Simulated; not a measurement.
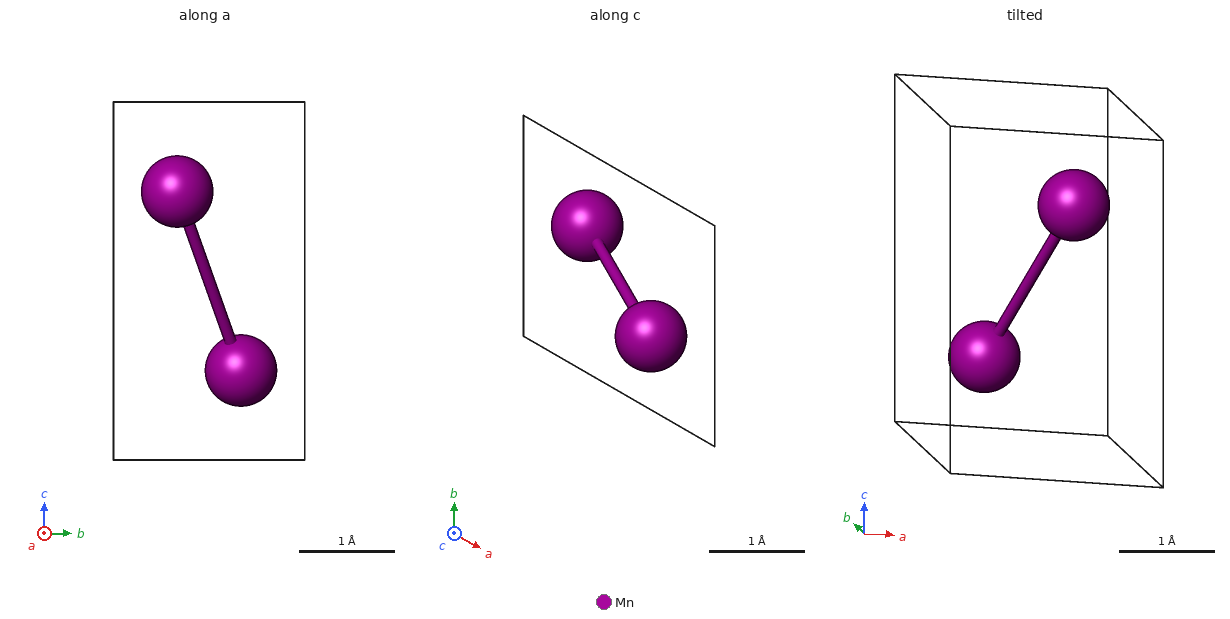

The figure gives a ball-and-stick picture of the atoms, viewed along the a axis, along the c axis and slightly off an axis. Lines trace the edges of the conventional unit cell.

Size of the cell: a = 2.32 Å, b = 2.32 Å, c = 3.77 Å, α = 90.00°, β = 90.00°, γ = 120.00°.

Question: Count the atoms in the cell.

Answer: 2 (manganese), counting shared atoms by their share.

Question: Which of the 230 space groups is it?

Answer: P6_3/mmc (No. 194), with Mn on 2c.

Question: Name the structure type.

Answer: Hexagonal close-packed (Mg type).

Question: Describe the connectivity.

Answer: The bonds build a three-dimensional framework.

Origin of the cell: a structure listed in the Materials Project. The cell was then strained or its atoms displaced on purpose. A calculation with the program used it as input.

At this level of theory the cell isn't at rest (compressed, at 83 GPa), so its distances can differ from those at equilibrium, the more so the softer the solid.

Cost: the run behind this (2 atoms in its input) took 9.1 s of wall time on one thread of Arm Neoverse V2, with a peak memory of 0.35 GiB. The host was shared with other jobs. The program was a development build.
